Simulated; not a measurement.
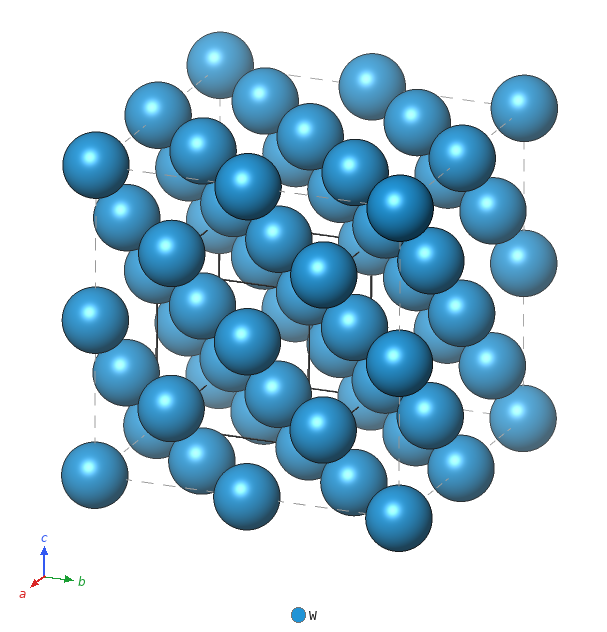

This spheres-only model is shown from a general direction. The picture spans 2×2×2 cells, one drawn cell (a repeat of the simulation cell) being drawn with solid lines. Cell: a = 4.060 Å, b = 4.060 Å, c = 4.060 Å, α = 90.57°, β = 90.57°, γ = 90.57°.

The element is tungsten. Strictly the space group is R-3m (No. 166, within 0.01 Å). It is a distorted form of a face-centred cubic structure, space group Fm-3m (No. 225) within 0.25 Å: face-centred cubic (Cu type). The cell holds four atoms. W bonds to twelve W in a cuboctahedral arrangement at about 2.9 Å.

Starting structure: a structure as deposited in the Crystallography Open Database. The cell was then strained or its atoms displaced on purpose. It went into a calculation with the program.

At this level of theory the cell isn't at rest (stretched, at -13 GPa), so its distances can differ from those at equilibrium, the more so the softer the solid.

Cost: the run behind this took 4.1 s of wall time on one thread of Arm Neoverse V1, with a peak memory of 0.37 GiB. The command was `dft run input.yaml --threads 1 --pin off --max-ram 3072MiB --backend cpu --events-out ev --progress --plain --runs-dir out`. The host was shared, and the program was a development build.
